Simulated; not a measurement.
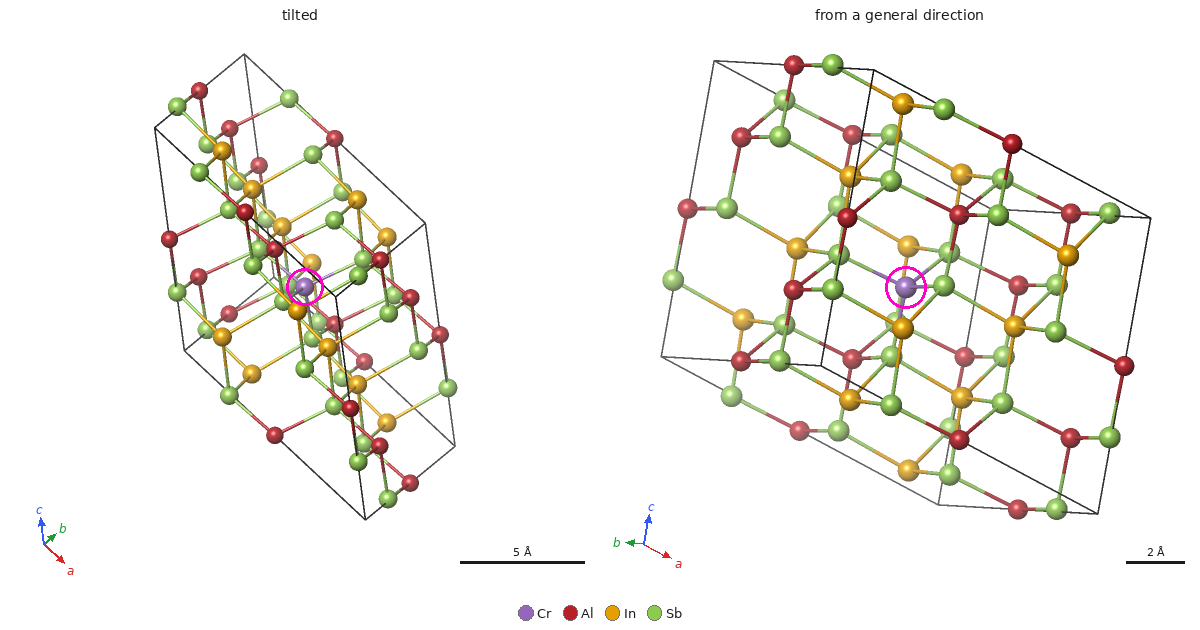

The image is a ball-and-stick drawing of a crystal, viewed slightly off an axis and from a general direction. The edges of the supercell are marked. The host is AlInSb$_{2}$, in a cell of 32 sites, and the cell carries a charge of +1. A ring marks the defect's site.

**Identify the point defect.**

Chromium on an aluminium site (a substitutional impurity). It is bonded to four Sb in a tetrahedral arrangement at about 2.7 Å.

All computed values are from DFT PBE, scalar-relativistic, plane waves, PAW. Settings: plane-wave cutoff 420 eV, k-points on a 2×2×2 grid, Gaussian smearing of 0.02 eV, collinear spins.

**Is the defect magnetic?**

Yes, a net moment of 2.0 μB per cell in this solution.

The atoms were relaxed in the host's cell with DFT PBE, scalar-relativistic, plane waves, PAW.

The PBE relaxation behind this (32 atoms in its input) took 91 s of wall time on 4 threads of virtual AMD Turin (Zen 5), with a peak memory of 4.8 GiB. The machine was shared, so the time is rough. The program was a development build.
